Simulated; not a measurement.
## Band-structure calculation of Ti

System: Ti (2 atoms in the cell).
Method: DFT, PBEsol, PAW with the program's default frozen-core files, scalar-relativistic, no spin polarisation.

The structure derives from an entry of the Crystallography Open Database. It belongs to a series of runs on one base structure; here: functional pbesol, PAW files.

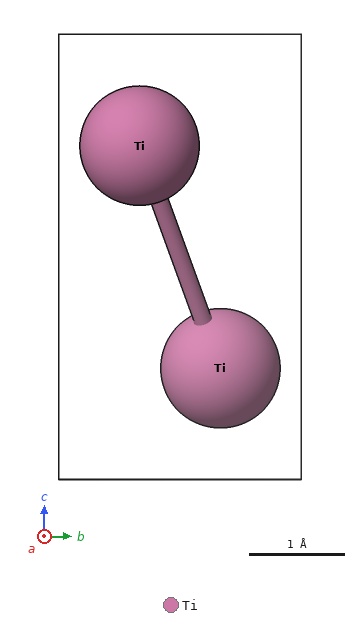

Fig. 1: The structure (ball-and-stick view of the cell of the calculation, along the a axis). An atom can appear more than once, as a periodic image.

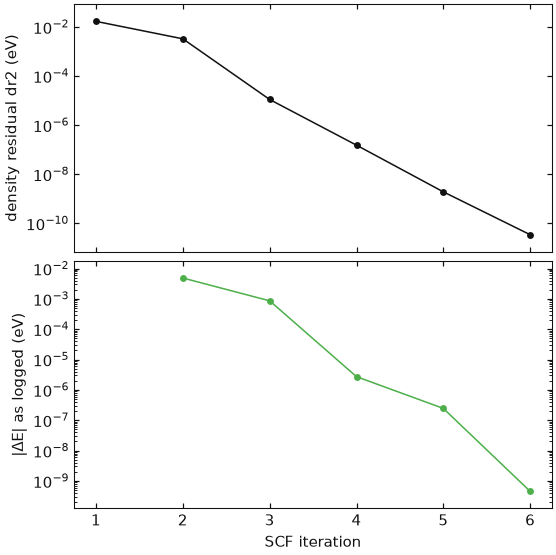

Fig. 2: Convergence of the self-consistent field: density residual dr2 and size of the energy change against the SCF iteration. The residual falls at every step.

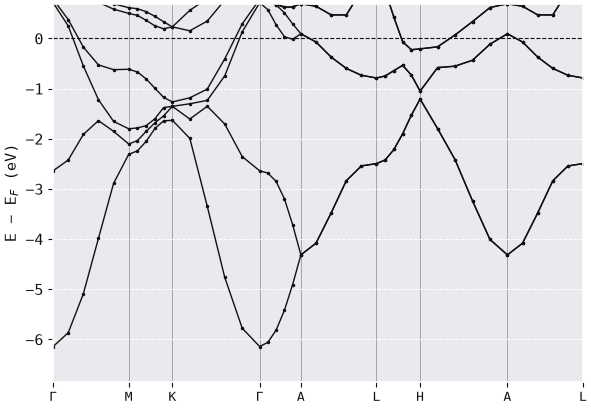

Fig. 3: Band structure along Γ–M–K–Γ–A–L–H–A–L, with energies from the Fermi level. Bands cross the Fermi level: a metal at this level of theory.

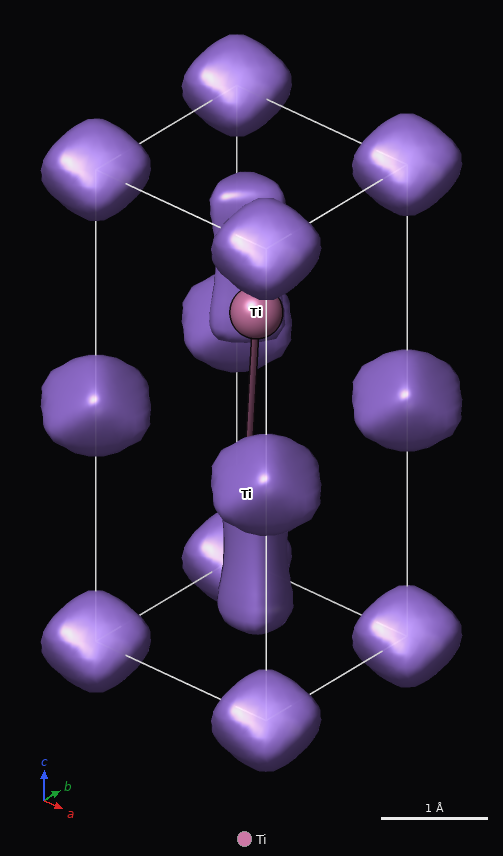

Fig. 4: Isosurface of the ELF at 0.6 (purple), seen slightly off an axis. Core shells and regions of very low density are left out. Sticks mark near contacts. The outline is the cell set on symmetry axes. Profiles from the grid: Ti–Ti (2.90 Å): the ELF is about 0.20 at the midpoint; no shared electron pair. Ti–Ti (2.95 Å): the ELF is about 0.25 at the midpoint (no localised pair between them). The fields are those of the smooth PAW valence density.

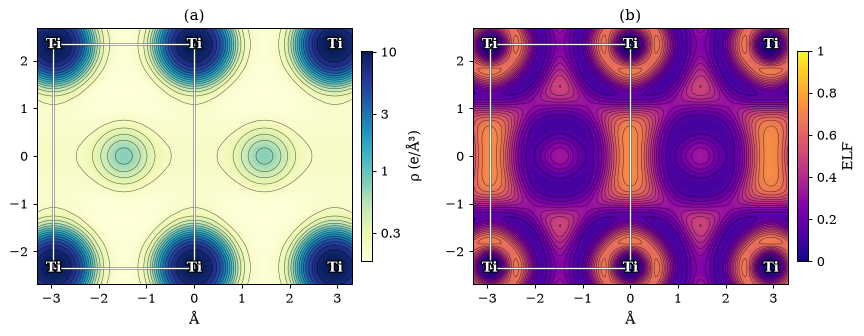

Fig. 5: (a) valence charge density (pseudo); (b) electron localisation function on the (010) plane of the conventional cell. Atoms in the plane: Ti. Ti–Ti (2.95 Å): ρ is about 0.19 e/Å³ halfway; the ELF is about 0.25 at the midpoint (no shared electron pair). Away from the nuclei the density in this plane falls to 0.17 e/Å³ at its lowest. The strong features right at Ti lie inside the PAW spheres (semicore, d or f shells) and say nothing about bonding.

The input that produced these results follows, with the program's output.

### Input file
```yaml
crystal:
  lattice:
    - [2.9499978604, 0.0, 0.0]
    - [-1.4749989302, 2.5547730882, 0.0]
    - [0.0, 0.0, 4.686]
  atoms:
    - { symbol: Ti, position: [0.3333333333, 0.6666666667, 0.25] }
    - { symbol: Ti, position: [0.6666666667, 0.3333333333, 0.75] }
kpoints:
  mp_grid: { grid: [13, 13, 7] }
  band_path:
    path:
      - [0.0, 0.0, 0.0]
      - [0.5, 0.0, 0.0]
      - [0.3333333333, 0.3333333333, 0.0]
      - [0.0, 0.0, 0.0]
      - [0.0, 0.0, 0.5]
      - [0.5, 0.0, 0.5]
      - [0.3333333333, 0.3333333333, 0.5]
      - [0.0, 0.0, 0.5]
      - [0.5, 0.0, 0.5]
    npoints: 5
scf:
  occupations: { method: fermi_dirac, width: 0.08 }
hamiltonian:
  xc: pbesol
  pseudopotentials: { kind: paw }
output:
  forces: true
  stress: true
  eigenvalues: true
  efg: { contact_densities: true }
  write_density: true
  write_potential: true
  elf: true
  volumetric_format: npy
```

Launch command:
```bash
dft run input.yaml --threads 1 --pin off --max-ram 2048MiB --backend cpu --events-out ev --progress --plain --runs-dir out
```

### What the program printed
```
Engine: dft, x86_64-unknown-linux-gnu
Pseudopotentials: kind: paw
Pseudopotential: Ti, paw, valence charge 12, recommended cutoff 420 eV (normal), Ti.paw
Functional definition: PBEsol
  exchange = pbesol_x
  correlation = pbesol_c
Crystal: 2 atoms, lattice volume = 35.316 Å³
Basis set: ecut = 420 eV, 687 PW (Γ), exchange–correlation on 40×40×64 points (8 copies of the dense FFT grid, shifted against one another)
Bands: 16, of which v1, the nominal top of the filled ones, is band 12 counted from 1 (11 counted from 0)
Symmetry: 24 space group operations
Space group: P63/mmc (ITA 194), of the structure as read, at distance tolerance 3.3e-5 Å
k-points: 84 of 1183
Non-local potential: Ti, projectors of the file, l = 0: 3, l = 1: 2, l = 2: 3, l = 3: 1
PAW form: soft (Blöchl's): semilocal exchange-correlation on the pseudo side does not see the compensation charge
PAW frozen core: Ti, regenerated for the run's functional, and the local potential with it (the file was generated under x = pbe(κ = 0.804, μ = 0.2195149727645171), c = pbe(β = 0.06672455060314922))
PAW one-centre angular grid: Ti, 590 points (default); XC on 64 Gauss nodes
Initial density: superposition of atomic densities (neutral atoms: chi_scale 0, normalization atom), corrected by the library's trained network
Initial wavefunctions: pseudopotential atomic-orbital guess
Functional: x = pbesol(κ = 0.804, μ = 0.12345679012345678), c = pbesol(β = 0.046)
SCF iter   1: F=—  HF=-4947.785419 eV  |F-HF|=—  |Δ(HF+E_count)|=         —  Δρ=7.88e-3  dr2=1.69e-2  ethr=1.77e-3  ⟨swp⟩=3.8  Hψ=5476  notcnv=0
preconditioner: auto → none  [metal: Δε(μ)=0.003 eV  Ē_g=2.826 eV  σ=0.080 eV  W_gap=0.01  n_scr=8 (ndim 8)  ℏωp=17.7 eV  f_vac=0.000  D(μ)=2.16/eV (n_scr^D=22)  sad-step TF]
SCF iter   2: F=—  HF=-4947.780551 eV  |F-HF|=—  |Δ(HF+E_count)|=   4.87e-3  Δρ=3.41e-3  dr2=3.29e-3  ethr=7.02e-5  ⟨swp⟩=2.2  Hψ=2379  notcnv=0
SCF iter   3: F=—  HF=-4947.779689 eV  |F-HF|=—  |Δ(HF+E_count)|=   8.62e-4  Δρ=3.17e-4  dr2=1.11e-5  ethr=1.37e-5  ⟨swp⟩=3.0  Hψ=2612  notcnv=0
SCF iter   4: F=—  HF=-4947.779686 eV  |F-HF|=—  |Δ(HF+E_count)|=   2.73e-6  Δρ=3.74e-5  dr2=1.53e-7  ethr=4.62e-8  ⟨swp⟩=2.0  Hψ=2256  notcnv=0
iter 5 did not close the SCF: its close was put off for the readings that it lacked (scf_convergence_deferred on its scf_iter line)
SCF iter   5: F=-4947.779686 eV  HF=-4947.779686 eV  |F-HF|=1.28e-9  |Δ(HF+E_count)|=   2.46e-7  Δρ=2.76e-6  dr2=1.92e-9  ethr=6.38e-10  ⟨swp⟩=2.1  Hψ=1697  notcnv=0
SCF iter   6: F=-4947.779686 eV  HF=-4947.779686 eV  |F-HF|=2.46e-11  |Δ(HF+E_count)|=  4.55e-10  Δρ=4.05e-7  dr2=3.45e-11  ethr=7.99e-12  ⟨swp⟩=3.3  Hψ=6283  notcnv=0
SCF 1 converged in 6 iterations: F = -4947.779686 eV  dr2 = 3.45e-11
  greatest PAW one-centre occupation: 0.999 electrons in one spin orbital (limit 2), on the Ti atom at site 1 (counted from 0), in its partial waves of l = 0
NSCF: frozen V_eff on 41 k-points
SCF converged after 6 iterations
Free energy (F): -4947.779686 eV
Harris-Foulkes:  -4947.779686 eV  (|F-HF|=2.46e-11)
Internal energy: -4947.730729 eV  (E = F + TS)
E sigma→0 (E₀):  -4947.755208 eV
Entropy (-TS):   -0.048957 eV (-24.479 meV/atom)
Fermi energy:    12.984427 eV
--- Per-component energies (eV) ---
  E_band       = -321.955631
  E_kinetic    = 543.209580
  E_local      = -1644.534738  (includes V_loc(G=0)·N_el)
  E_nonlocal   = 18.594565
  E_hartree    = 671.805959
  E_xc         = -192.873596
  E_vxc        = -242.301563  (∫ρ·V_xc dr)
  E_paw        = -2044.690230  (= ΣΔE_a)
  E_vpaw       = -340.535598  (= ΣTr[D̂ρ^β])
  E_aug_tail   = 0.000232  (compensation charges beyond the density's cutoff)
  E_ewald      = -2299.521270
  E_core_change = 0.278769  (= ΣΔE_core)
  E_smearing   = -0.048957  (= −TS)
  E_closure    = 0.000000  (closes the sum)
  Σ components = -4947.779686   (vs F -4947.779686, Δ=0.00e0)
--- Forces (eV/Å), atoms counted from 1 ---
  atom   1  Ti     0.00000000    -0.00000000     0.00000000
  atom   2  Ti     0.00000000     0.00000000     0.00000000
  max |Σ_I F_I| component: 1.11e-16 eV/Å
--- Stress (GPa, compression-positive) ---
       -5.640455      -0.000000       0.000000
        0.000000      -5.640455       0.000000
        0.000000       0.000000      -6.127362
  P = ⅓ Tr σ = -5.8028 GPa (-58.028 kbar)
--- PAW observables at the nuclei: V_zz in 10²¹ V/m², potentials from the cell's mean, atoms counted from 1 ---
  atom   1  Ti V_zz =    +1.831702   η = 0.0000   by run symmetry: allowed
            electrostatic potential = -2530.664708 V   contact ρ = 56645.114964 e/Å³
  atom   2  Ti V_zz =    +1.831702   η = 0.0000   by run symmetry: allowed
            electrostatic potential = -2530.664708 V   contact ρ = 56645.114964 e/Å³
--- Band table (eV; the first three rows and the last of 84) ---
  k-point 0: bands = ["-43.6118", "-43.4816", "-20.2993", "-19.6822", "-19.6822", "-19.6177", "-19.5858", "-19.5858", "6.8405", "10.3446", "13.6989", "13.7681", "13.7681", "13.8662", "14.2534", "14.2534"]
  k-point 1: bands = ["-43.6054", "-43.4881", "-20.2668", "-19.6775", "-19.6775", "-19.6528", "-19.5906", "-19.5906", "7.0094", "10.2460", "13.4347", "13.6949", "13.6949", "13.7738", "14.1644", "14.1644"]
  k-point 2: bands = ["-43.5875", "-43.5064", "-20.1751", "-19.7503", "-19.6641", "-19.6641", "-19.6040", "-19.6040", "7.4968", "9.8499", "13.0440", "13.5267", "13.6105", "13.6105", "13.9610", "13.9610"]
  k-point 83: bands = ["-43.4707", "-43.4680", "-20.1240", "-20.1178", "-19.9589", "-19.9128", "-19.7215", "-19.7116", "11.5405", "11.5810", "12.0428", "12.1742", "12.7453", "12.8535", "14.5020", "14.8304"]
```

### File v_z.tsv
```
# z_ang	v_es[eV]	v_tot[eV]
# format = dft-planar-average/11
# xc	pbesol
# density_cutoff_ev	1680
# datasets	Ti=:simpson_from_first_knot:soft:shift=-797321
# lattice	2.949997860	0.000000000	0.000000000
# lattice	-1.474998930	2.554773088	0.000000000
# lattice	0.000000000	0.000000000	4.686000000
# sites	2
# site	22	0.000000000	1.703182059	1.171500000
# site	22	1.474998930	0.851591029	3.514500000
0.000000	1.274898e1	3.227270e0
0.146437	1.236500e1	2.817775e0
0.292875	1.099611e1	1.214267e0
0.439312	8.712698e0	-1.627211e0
0.585750	6.096585e0	-5.005302e0
0.732187	3.699897e0	-8.176256e0
0.878625	1.884899e0	-1.062064e1
1.025062	7.866006e-1	-1.212150e1
1.171500	4.221549e-1	-1.262037e1
1.317937	7.866006e-1	-1.212150e1
1.464375	1.884899e0	-1.062064e1
1.610812	3.699897e0	-8.176256e0
1.757250	6.096585e0	-5.005302e0
1.903687	8.712698e0	-1.627211e0
2.050125	1.099611e1	1.214267e0
2.196562	1.236500e1	2.817775e0
2.343000	1.274898e1	3.227270e0
2.489438	1.236500e1	2.817775e0
2.635875	1.099611e1	1.214267e0
2.782312	8.712698e0	-1.627211e0
2.928750	6.096585e0	-5.005302e0
3.075188	3.699897e0	-8.176256e0
3.221625	1.884899e0	-1.062064e1
3.368062	7.866006e-1	-1.212150e1
3.514500	4.221549e-1	-1.262037e1
3.660938	7.866006e-1	-1.212150e1
3.807375	1.884899e0	-1.062064e1
3.953812	3.699897e0	-8.176256e0
4.100250	6.096585e0	-5.005302e0
4.246688	8.712698e0	-1.627211e0
4.393125	1.099611e1	1.214267e0
4.539562	1.236500e1	2.817775e0
```

### Key numbers

- outcome: converged
- space group (tolerance 0.01 Å): P6₃/mmc (194)
- electrons treated: 24
- free energy: −4947.7797 eV
- Fermi energy: 12.984 eV
- pressure: −5.80 GPa
- field gradient V_zz (10²¹ V/m²): Ti 1.83, Ti 1.83
- electronic character: metal
- largest force (length of the vector): under 0.001 eV/Å
- hardware: 1 thread of Intel Xeon (Granite Rapids), 32 GiB of memory available, shared host
- wall time: 3 s
- peak memory: 0.39 GiB

### Remarks

The cell is under a tension of 5.8 GPa at this level, so it is not at its equilibrium volume.
